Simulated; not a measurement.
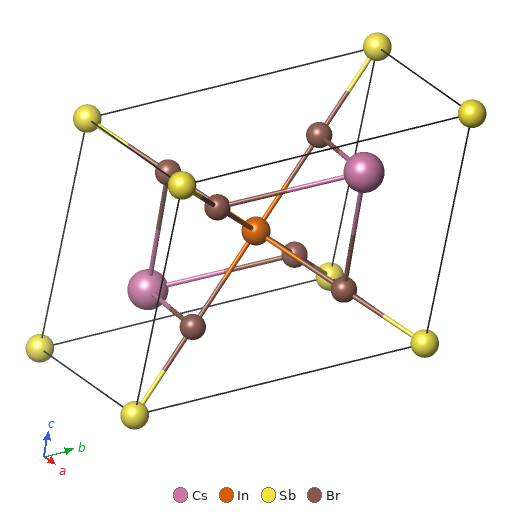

System: Cs₂InSbBr₆, space group Fm-3m (No. 225). The picture shows the cell.

Structure:
```yaml
crystal:
  lattice:
    - [0.00000, 5.91740, 5.91740]
    - [5.91740, 0.00000, 5.91740]
    - [5.91740, 5.91740, 0.00000]
  atoms:
    - { symbol: Cs, position: [0.75000, 0.75000, 0.75000] }
    - { symbol: Cs, position: [0.25000, 0.25000, 0.25000] }
    - { symbol: In, position: [0.50000, 0.50000, 0.50000] }
    - { symbol: Sb, position: [0.00000, 0.00000, 0.00000] }
    - { symbol: Br, position: [0.76044, 0.23956, 0.23956] }
    - { symbol: Br, position: [0.23956, 0.23956, 0.76044] }
    - { symbol: Br, position: [0.23956, 0.76044, 0.76044] }
    - { symbol: Br, position: [0.23956, 0.76044, 0.23956] }
    - { symbol: Br, position: [0.76044, 0.23956, 0.76044] }
    - { symbol: Br, position: [0.76044, 0.76044, 0.23956] }
```

Displacement pattern for amplitude 1 (x, y, z for each atom, in the order of the cell):
```tsv
atom	x	y	z
Cs1	0.00	0.00	1.00
Cs2	0.00	0.00	1.00
In3	0.00	0.00	-0.22
Sb4	0.00	0.00	-0.31
Br5	0.00	0.00	-0.47
Br6	0.00	0.00	-0.32
Br7	0.00	0.00	-0.47
Br8	0.00	0.00	-0.47
Br9	0.00	0.00	-0.47
Br10	0.00	0.00	-0.32
```

Calculation: a normal mode of the cell frozen into a crystal at growing amplitude, by plane-wave density functional theory with PAW datasets, free energies less that of the undisturbed cell; scalar-relativistic. Level: PBE, no spin polarisation.

```csv
setting,value
wave cutoff,420 eV
k mesh,6×6×6
occupations,Gaussian
smearing width,0.05 eV
k shift,"(0, 0, 0) (mesh steps)"
start,relaxed
```

Describe the result: the energy change against mode amplitude. The mode amplitude takes the values −0.4, −0.2, 0.0, 0.3 Å.

The energy rises on both sides of the starting structure, which is therefore a minimum along this path. The energy change is 44.0 meV/cell at mode amplitude −0.4 Å and 19.0 meV/cell at 0.3 Å; the lowest computed point is at mode amplitude 0.0 Å (0.0 meV/cell), and no other minimum shows.

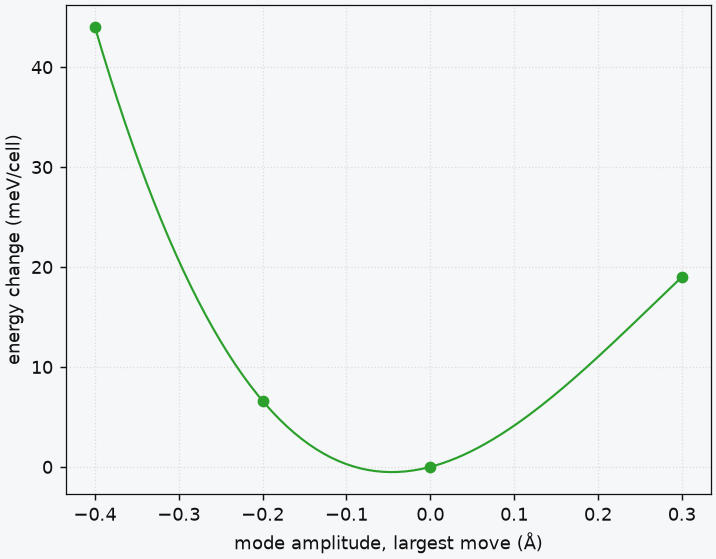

Run times: 4 of the runs behind this (PBE single point; inputs of 10 atoms) took 14 to 38 s of wall time each, on 2 threads of Arm Neoverse V2. Launch command: `dft run input.yaml --threads 2 --pin off --max-ram 5120MiB --backend cpu --events-out ev --progress --plain --runs-dir out`. The hosts were shared, so the times are rough. The program was a development build.
